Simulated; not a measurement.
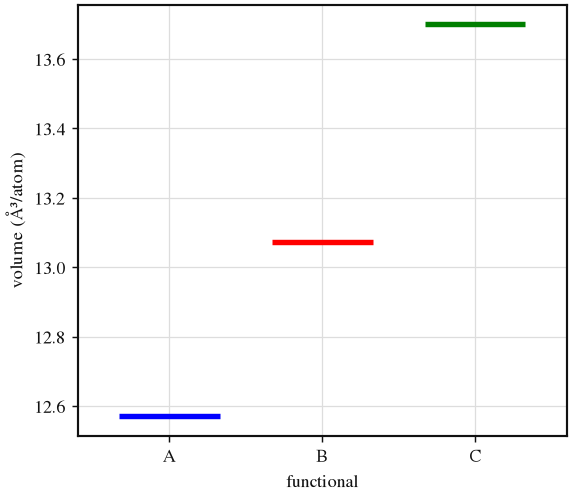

The picture above shows the volume by functional for CuPd, space group Pm-3m (No. 221). The labels are replaced by letters. In alphabetical order the cases are: LDA; PBE; PBE+D3(BJ).

Structure:
```xyz
2
Lattice="2.9880 0.0000 0.0000 0.0000 2.9880 0.0000 0.0000 0.0000 2.9880" Properties=species:S:1:pos:R:3 pbc="T T T"
Cu    0.0000    0.0000    0.0000
Pd    1.4940    1.4940    1.4940
```

How it was computed, with an electronic-structure code: volume and cell lengths of one structure relaxed by several density functionals; plane waves with PAW datasets, Γ-centred k mesh. All runs: no spin polarisation.

```tsv
setting	value
occupations	Gaussian
smearing width	0.1 eV
```

The space group named is that of the starting cell.

> Which letter stands for which functional?

A: LDA (12.6 Å³/atom); B: PBE+D3(BJ) (13.1 Å³/atom); C: PBE (13.7 Å³/atom).

Timing: 3 of the runs behind this (inputs of 2 atoms) took 19 to 27 s of wall time each, on one thread of Arm Neoverse N1 (where recorded). Some hosts were shared, so the times are rough. The program was a development build.
